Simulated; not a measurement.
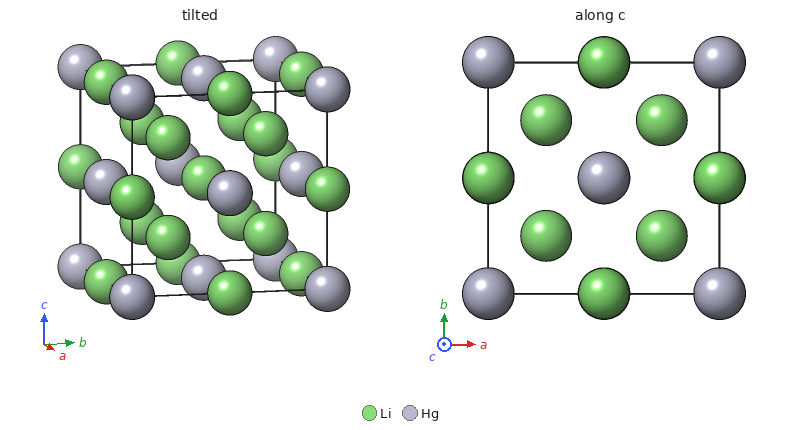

The figure gives a spheres-only picture of the atoms, viewed slightly off an axis and along the c axis. The parallelepiped is the conventional unit cell. Cell: a = 6.54 Å, b = 6.54 Å, c = 6.54 Å, α = 90.00°, β = 90.00°, γ = 90.00°.

It goes back to a structure as deposited in the Crystallography Open Database. Earlier steps of the study may have refined or changed the cell and positions. The program was used for an electronic-structure calculation on it.

> Notes on the structure:

Composition: Li3Hg. It belongs to space group Fm-3m (No. 225) and has a face-centred cubic lattice. The structure is of the kind named D0₃ (BiF₃ or Fe₃Al type). It has 16 atoms to the cell (12 Li, 4 Hg). Hg is coordinated by eight Li in a cubic arrangement at about 2.8 Å. Li takes two kinds of site: 8c with four Li and four Hg in a cubic arrangement (about 2.8 Å to Li, 2.8 Å to Hg); 4b with eight Li in a cubic arrangement at about 2.8 Å.

Theory: DFT LDA, scalar-relativistic, plane waves, PAW. Numerical settings: 420 eV cutoff, k-points about 0.14 Å⁻¹ apart, Gaussian smearing of 0.1 eV, no spin polarisation.

> Predict the gap.

No gap: in this calculation bands cross the Fermi level.

> What are the atomic charges by Bader's partition?

Li +0.81 e; Hg -2.42 e.

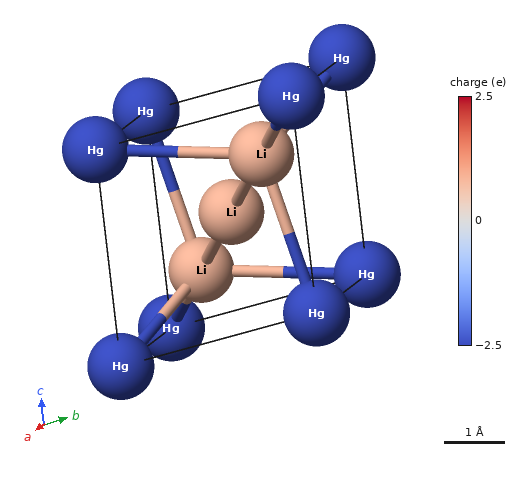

The atoms coloured by those charges. The run's cell of 4 atoms is drawn, so axes and origin can differ from the first picture.

> Does the calculation find this structure at rest?

No. All forces vanish to within 0.01 eV/Å. The pressure is -2.8 GPa, so the cell would contract.

Cost: the LDA single point behind this (4 atoms in its input) took 43 s of wall time on one thread of Arm Neoverse V1. Launch command: `dft run input.yaml --threads 1 --pin off --max-ram 2560MiB --backend cpu --events-out ev --progress --plain --runs-dir out`. The host was shared, so the time is rough. The program was a development build.
